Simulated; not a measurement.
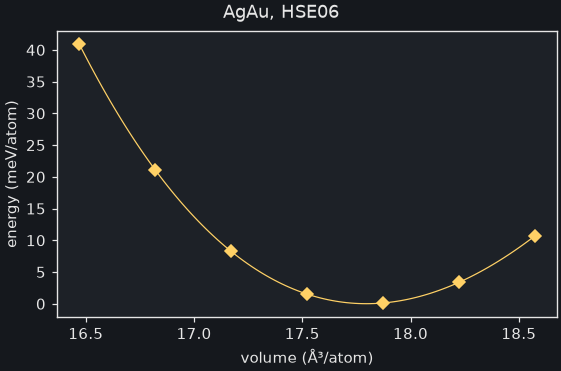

Plotted: energy against volume for AgAu, space group P-6m2 (No. 187).

The given structure:
```cif
data_structure
_symmetry_space_group_name_H-M 'P 1'
_symmetry_Int_Tables_number 1
_cell_length_a 2.9352
_cell_length_b 2.9352
_cell_length_c 4.6969
_cell_angle_alpha 90.000
_cell_angle_beta 90.000
_cell_angle_gamma 120.000
_cell_volume 35.04
loop_
_atom_site_label
_atom_site_type_symbol
_atom_site_fract_x
_atom_site_fract_y
_atom_site_fract_z
_atom_site_occupancy
Au1 Au 0.66667 0.33333 0.00000 1
Ag1 Ag 0.00000 0.00000 0.50000 1
```

Method: plane-wave DFT, no spin polarisation; energies at scaled volumes of the given cell, shape and fractions fixed, counted from the fit's minimum, third-order Birch-Murnaghan fit. Level: HSE06.

k mesh 6×6×4; occupations Fermi–Dirac; smearing width 0.05 eV; potentials built-in PAW; wave cutoff 420 eV; density cutoff 1680 eV.

From this curve and the settings, what does the calculation give for the pressure at the same points?

The pressure falls from 10.70 GPa at volume 16.47 Å³/atom to −4.13 GPa at 18.57 Å³/atom, and changes sign near 17.80 Å³/atom.

```tsv
volume (Å³/atom)	pressure (GPa)
16.47	10.70
16.82	7.38
17.17	4.41
17.52	1.79
17.87	-0.50
18.22	-2.46
18.57	-4.13
```

Keep in mind: coarse k mesh; spin-orbit coupling left out, heavy elements; the atomic fractions, and in a volume scan the shape, are frozen while scaling, which makes layered, chain and framework solids too stiff.

Timing: a run of the HSE06 equation of state behind this (2 atoms in its input) needed 80 s on 2 threads of AMD EPYC 7R13 (Zen 3). The host was shared, so the time is rough. The program was a development build.
